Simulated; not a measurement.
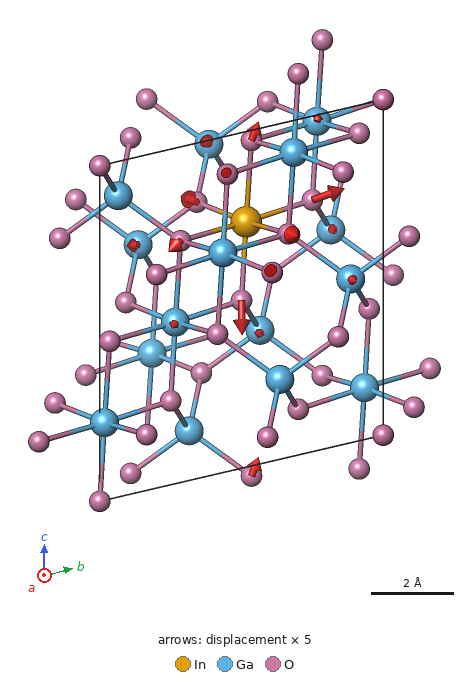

A relaxation of a defect cell of composition InGa$_{15}$O$_{24}$. The starting structure is drawn; red arrows show the displacements, 5 times their true length.

The picture is a ball-and-stick view of the cell of the calculation (origin shifted), seen along the a axis.

Computed with an electronic-structure code, DFT PBE, scalar-relativistic, plane waves, PAW. (plane-wave cutoff 420 eV; k-point mesh 2 × 2 × 2; occupations gaussian; smearing width 0.02 eV; mesh shifted by (0.5, 0.5, 0.5); no spin polarisation; atoms relaxed in a fixed cell; force threshold 0.03 eV/Å; at most 40 steps)

Q: What did the optimiser do to the structure, and how much energy did it gain?

A: The largest moves, 0.18 Å, are those of O atoms. Largest moves by element: O 0.18 Å, Ga 0.08 Å, In 0.03 Å. The lattice vectors keep their values. Near-neighbour distances that change, for instance: In–O 1.967 → 2.119 Å, In–O 2.042 → 2.185 Å, In–O 2.108 → 2.222 Å, Ga–O 2.108 → 2.072 Å. Bond angles that change, for instance: In–O–Ga 122.0° → 115.8°, O–Ga–O 81.0° → 86.5°, Ga–O–Ga 111.9° → 116.9°. The energy falls by 1.030 eV per cell of the calculation in 3 accepted moves (5 points after the start). Largest force component: 3.1 eV/Å at the start, 0.01 eV/Å at the end. The line search rejected the trial step at point 2 of the run, counted from 0. 1 step only repeated the SCF at the same geometry. The run took 87 s on 8 threads of Arm Neoverse V1, on a shared host, peak memory 2.1 GiB.

Limits of the set-up: the periodic images lie only 7.6 Å apart, so the values are limited by the cell's size.
